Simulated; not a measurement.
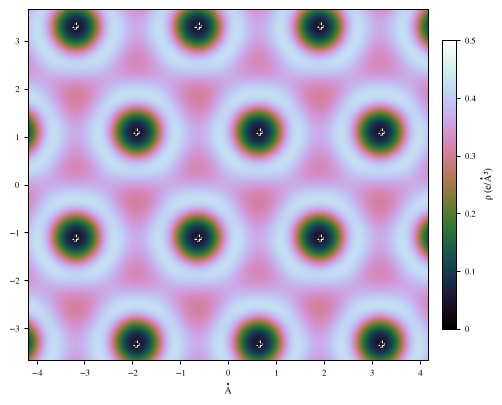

The valence pseudo-density on a plane through atoms (crosses mark nuclei in the plane).

Level of theory: DFT PBE+D3(BJ), scalar-relativistic, plane waves, PAW.

Candidates:
A. KLuS2, a = 3.92 Å, b = 3.92 Å, c = 21.73 Å, α = 90.00°, β = 90.00°, γ = 120.00°. Space group R-3m.
B. Si, a = 2.56 Å, b = 2.56 Å, c = 4.37 Å, α = 90.00°, β = 90.00°, γ = 120.00°. Space group P6₃/mmc; a structure from a database of computed crystals, not necessarily the ambient phase; changed on purpose from its base cell (volume × 0.91, shape and atoms relaxed); computed pressure about 11 GPa in this cell.

Which candidate gave the map?

Answer. Candidate B: Si on the (001) plane of the conventional cell, which holds Si. Si–Si (2.56 Å): ρ is about 0.37 e/Å³ halfway.

Timing: of two timed runs behind this, the shorter needed 35 s of wall time and the longer 2 min, on 1 to 2 threads of Intel Xeon at 2.5 GHz (Skylake/Cascade Lake), where recorded. Some shared hosts; development build.
